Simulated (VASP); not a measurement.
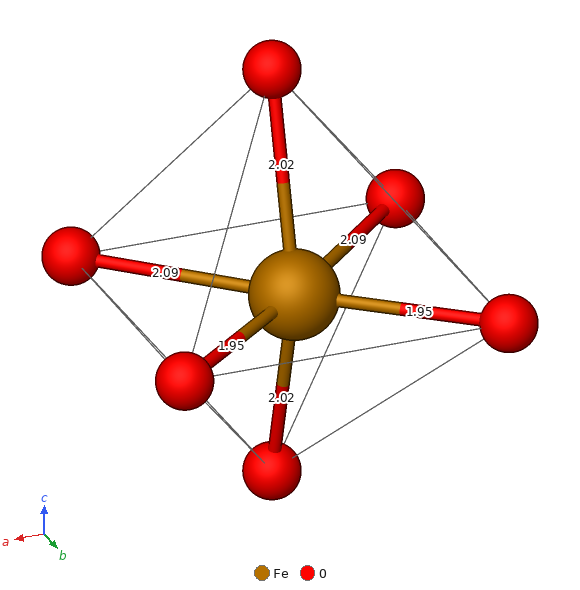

The FeO6 unit about Fe in FeO2. Origin: a cell listed in the Materials Project, as set up for an electronic-structure calculation.

FeO2, space group Cmcm (No. 63), a = 3.045 Å, b = 11.129 Å, c = 3.897 Å, α = 90.00°, β = 90.00°, γ = 90.00°

```
site  Wyckoff       x       y       z
  Fe       4c  0.5000  0.8376  0.2500
  O1       4c  0.0000  0.9478  0.2500
  O2       4c  0.0000  0.7093  0.2500
```

Q: Compute the usual distortion measures of this polyhedron.

A: It is closest to the octahedron.

```csv
measure,value
mean bond length,2.020 Å
bond-length distortion index (Baur),0.022
effective coordination number (Hoppe),5.86
shape measure against the octahedron,1.52
shape measure against the trigonal prism,12.20
centre off the ligands' centroid by,0.24 Å
polyhedral volume,10.50 Å³
quadratic elongation,1.032
bond-angle variance,96.1 deg²
```

Timing: the PBE single point behind this (6 atoms in its input) took 16 min of wall time on one MPI rank of Intel Xeon Platinum 8488C (Sapphire Rapids). Command: `mpirun -np 1 vasp_std > vasp.out`. The host was shared with other jobs, which can slow a run.
